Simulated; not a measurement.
```
C O
1.0
     5.49707    0.00000    0.00000
     0.00000    5.49707    0.00000
     0.00000    0.00000    5.49707
C O
4 8
Direct
  0.00000 0.00000 0.00000
  0.50000 0.00000 0.50000
  0.50000 0.50000 0.00000
  0.00000 0.50000 0.50000
  0.12254 0.12254 0.12254
  0.37746 0.87746 0.62254
  0.62254 0.37746 0.87746
  0.87746 0.62254 0.37746
  0.87746 0.87746 0.87746
  0.62254 0.12254 0.37746
  0.37746 0.62254 0.12254
  0.12254 0.37746 0.62254
```

Space group Pa-3; a cell that goes back to a database of computed crystals (as listed there, or changed since), not necessarily the ambient phase; computed pressure about 3 GPa in this cell.

The calculation used DFT, PBE, plane-wave PAW, default files, scalar-relativistic.

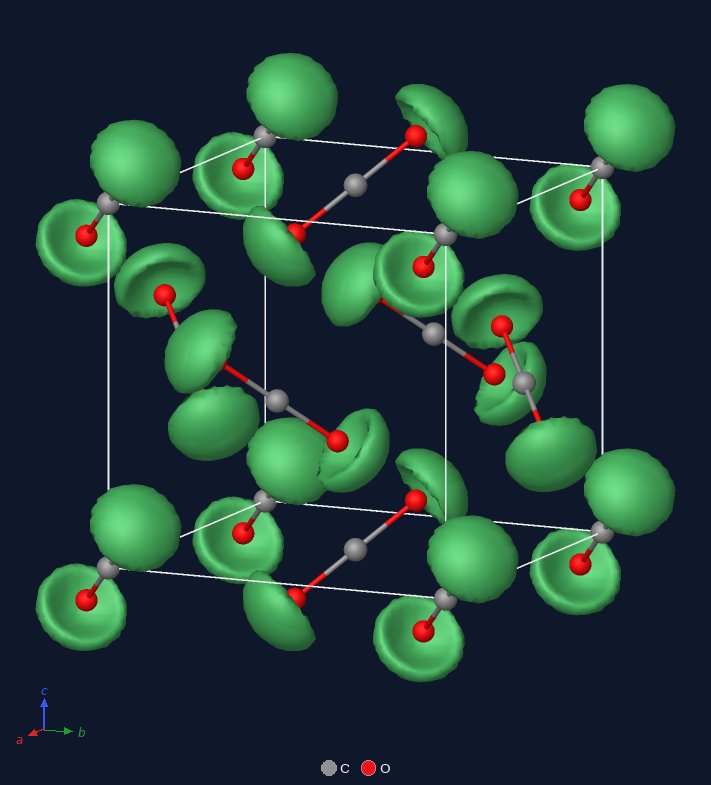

CO2. Isosurface of the ELF at 0.85 (green), seen at an oblique angle. Core shells and regions of very low density are left out. Sticks mark near contacts.

In a PAW calculation such maps are meaningful between the atoms, not at the nuclei.

Question: Where are the electrons localised?

Answer: The surface consists of eight lobes on O, pointing away from the bonds (lone pairs, which may merge into one lobe), counted in one cell of 12 atoms. Any copies at cell faces, edges or corners count once. Along the contacts the grid gives the following. C–O (1.17 Å): the ELF peaks at about 0.80 between the atoms (inside overlapping PAW spheres, so only a guide): a multiple bond.

Question: Does the calculation give a band gap?

Answer: It is gapped, with a Kohn–Sham gap of 6.9 eV on the k-point mesh (the band edges may lie off the mesh, which would make the gap smaller).

Cost: the run behind this (12 atoms in its input) took 7.1 s on one thread of Intel Xeon Platinum 8259CL (Skylake/Cascade Lake). Launch command: `dft run input.yaml --threads 1 --pin off --max-ram 2560MiB --backend cpu --events-out ev --progress --plain --runs-dir out`. The host was shared, so the time is rough. The program was a development build.
